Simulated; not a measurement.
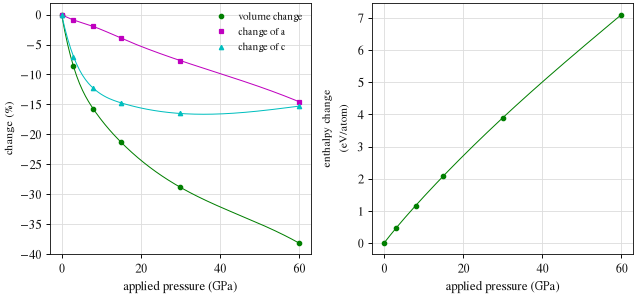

The figure shows the volume change, change of a, change of c and enthalpy change against applied pressure for SnSe₂, space group P-3m1 (No. 164).

Cell as given: a = 3.817 Å, b = 3.817 Å, c = 6.155 Å, α = 90.00°, β = 90.00°, γ = 120.00°; 3 atoms.

Computed with an electronic-structure code: volume, enthalpy and cell of a crystal along a series of hydrostatic pressures at zero temperature, keeping its symmetry; changes are against the given cell; the k mesh follows the cell and the gap; plane waves with PAW datasets, Γ-centred k mesh; energies extrapolated to zero smearing. Level: PBEsol, no spin polarisation.

```csv
setting,value
wave cutoff,420 eV
occupations,Gaussian
k mesh at zero pressure,12×12×4
smearing width at zero pressure,0.02 eV
```

The change of b equals the change of a.

> What does the volume change do across the range?

It falls from 0.00 % at applied pressure 0 GPa to −38.14 % at 60 GPa.

> Read off the course of the change of a.

It falls from 0.00 % at applied pressure 0 GPa to −14.55 % at 60 GPa.

> Read off the course of the change of c.

It goes from 0.00 % at applied pressure 0 GPa to −15.28 % at 60 GPa, not monotonically, with a low of −16.51 % at 30 GPa.

> What does the enthalpy change do across the range?

It rises from 0.00 eV/atom at applied pressure 0 GPa to 7.10 eV/atom at 60 GPa.

Keep in mind: a crossing between the sampled k points may be missed; coarse k mesh; narrow smearing for a metal.

Run times: 6 timed runs behind this (inputs of 3 atoms) took 65 to 94 s of wall time each (median 81 s), on one thread of Arm Neoverse V2. For example: PBEsol cell relaxation, 85 s. Launch command: `dft run input.yaml --threads 1 --pin off --max-ram 2560MiB --backend cpu --events-out ev --progress --plain --runs-dir out`. The hosts were shared, and the program was a development build.
